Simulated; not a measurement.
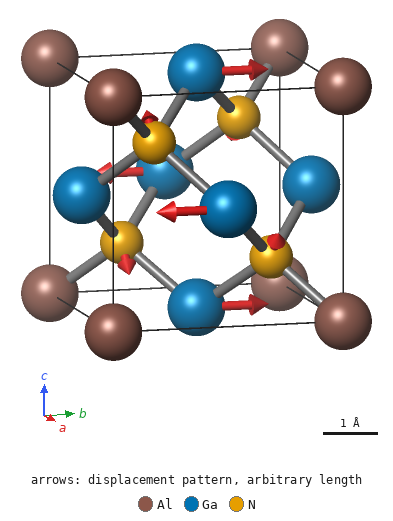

One vibrational mode of crystalline AlGa$_{3}$N$_{4}$ at the zone centre. Displacements are drawn as red arrows; their common scale and sign are arbitrary. A ball-and-stick model of the cell of the calculation, seen slightly off an axis.

Theory: DFT LDA, scalar-relativistic, plane waves, PAW.

Input
```yaml
crystal:
  lattice:
    - [4.4269712043, 0.0, 0.0]
    - [0.0, 4.4269712043, 0.0]
    - [0.0, 0.0, 4.4269712043]
  atoms:
    - { symbol: Al, position: [0.0, 0.0, 0.0] }
    - { symbol: Ga, position: [0.5, 0.5, 0.0] }
    - { symbol: Ga, position: [0.5, 0.0, 0.5] }
    - { symbol: Ga, position: [0.0, 0.5, 0.5] }
    - { symbol: "N", position: [0.7548198293, 0.7548198293, 0.2451801707] }
    - { symbol: "N", position: [0.7548198293, 0.2451801707, 0.7548198293] }
    - { symbol: "N", position: [0.2451801707, 0.7548198293, 0.7548198293] }
    - { symbol: "N", position: [0.2451801707, 0.2451801707, 0.2451801707] }
basis:
  ecutwfc: 420
kpoints:
  mp_grid: { grid: [6, 6, 6] }
hamiltonian:
  xc: lda
scf:
  occupations: { method: fixed }
output:
  eigenvalues: true
phonons:
  method: dfpt
  dielectric: true
  rigid_motions: translations
  eigenvectors: true
```

Run as
```bash
dft run input.yaml --threads 2 --pin off --max-ram 6144MiB --backend cpu --events-out ev --progress --plain --runs-dir out
```

Frequencies are those without the non-analytic (LO–TO) term.

> What mode is this, and where does it lie in the spectrum?

This is the T₁ mode (triply degenerate; one member of the set is drawn) at 194 cm⁻¹, the lowest optical level, silent by symmetry (neither infrared- nor Raman-active). The Al atoms stay at rest; atoms of one kind move against one another, with no net shift of any sublattice; it mainly bends the Al–N, Ga–N bonds; the kinetic energy is shared as Ga 93 %, N 7 %.

Run time: a run of the LDA phonon calculation behind this took 4.8 min (wall time) on 2 threads of Intel Xeon at 2.5 GHz (Skylake/Cascade Lake), with a peak memory of 1.8 GiB. The host was shared, and the program was a development build.
